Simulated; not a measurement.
Given this structure:

```
CELL_PARAMETERS angstrom
5.75146 0.00000 0.00000
0.00000 5.75146 0.00000
0.00000 0.00000 5.75146
ATOMIC_POSITIONS crystal
Ga 0.00000 0.00000 0.00000
As 0.25000 0.25000 0.25000
Ga 0.00000 0.50000 0.50000
As 0.25000 0.75000 0.75000
Ga 0.50000 0.00000 0.50000
As 0.75000 0.25000 0.75000
Ga 0.50000 0.50000 0.00000
As 0.75000 0.75000 0.25000
```

Q: Give a crystallographic description of this input.

A: The material is GaAs. Symmetry: F-43m (No. 216), face-centred cubic lattice. The arrangement is known as zinc blende (sphalerite type). Cell content: 4 Ga, 4 As, that is 4 formula units. The neighbours of Ga are four As in a tetrahedral arrangement at 2.49 Å. Each As atom has four Ga in a tetrahedral arrangement at 2.49 Å around it. The bonds build a three-dimensional framework.

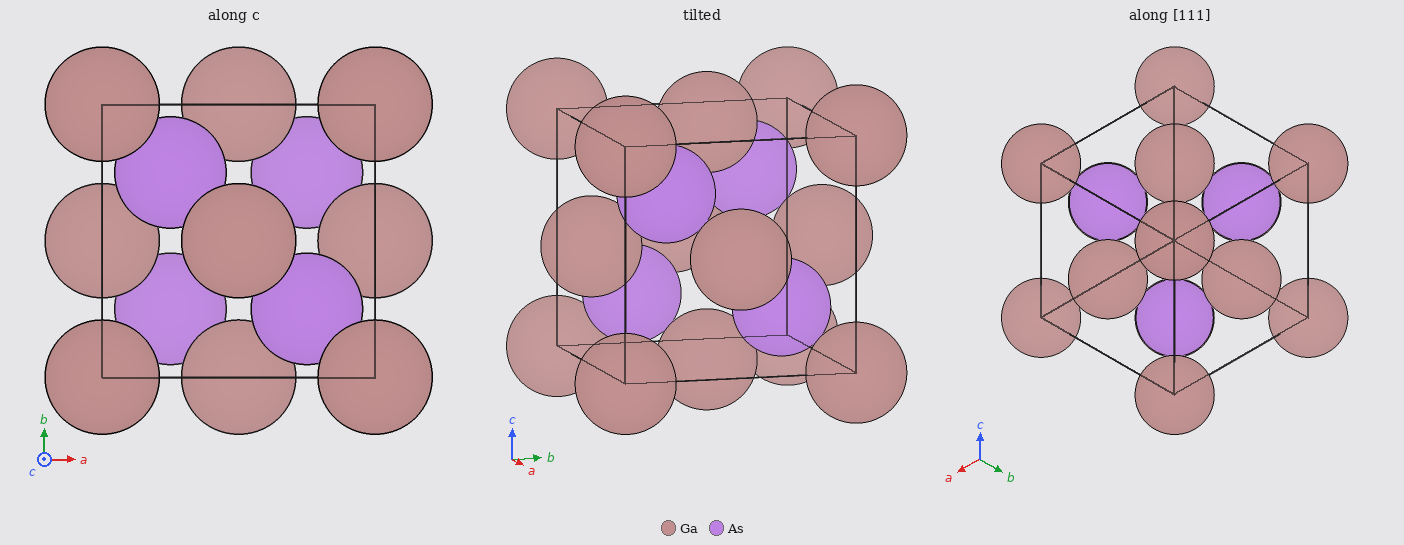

An orthographic space-filling view of the structure, along the c axis, slightly off an axis and along [111]. The conventional unit cell is outlined; an atom on or near a face, edge or corner is repeated at each equivalent position. Colours: gallium pink, arsenic purple.

Its origin is a structure as deposited in the Crystallography Open Database. Earlier steps of the study may have refined or changed the cell and positions. It was run through an electronic-structure code as a DFT input.

Time and hardware: the PBEsol phonon run behind this took 37 s of wall time on one thread of Intel Xeon Platinum 8259CL (Skylake/Cascade Lake), with a peak memory of 0.66 GiB. Command: `dft run input.yaml --threads 1 --pin off --max-ram 3072MiB --backend cpu --events-out ev --progress --plain --runs-dir out`. The host was shared, so the time is rough. The program was a development build.
